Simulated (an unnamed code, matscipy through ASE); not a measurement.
Misses of the computed equilibrium volume against measured values for 6 crystals, in order of the measured value (5.67 to 20.02 Å³/atom). Calculated with the unnamed code, matscipy through ASE for static lattices; spin-orbit coupling is off unless named.

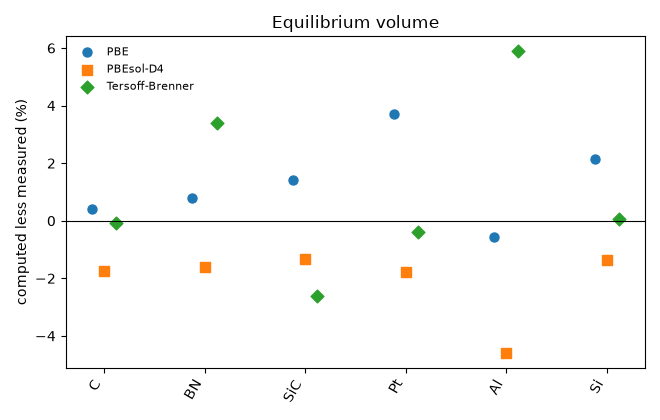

Read the plot: how do the levels err?

Answer. PBE lies closest. Mean absolute errors: PBE 1.5, PBEsol-D4 2.1, Tersoff-Brenner 2.1 %; mean signed errors: PBE +1.3, PBEsol-D4 -2.1, Tersoff-Brenner +1.0. The worst miss is Tersoff-Brenner on Al (+5.9). Measured values as reported or quoted in arxiv:1010.2317; arxiv:cond-mat/0702656; pmc:9505936, doi:10.3390/ma15186229; COD entry, doi:10.1063/1.1698520; arxiv:2412.16732; COD entry, doi:10.1021/ja01156a043.

Time and hardware: 18 timed runs behind this needed 0.78 to 81 s of wall time each (median 12 s), on one thread of various AMD EPYC, Arm Neoverse and Intel Xeon processors. The hosts were shared with other jobs. The unnamed code was a development build.
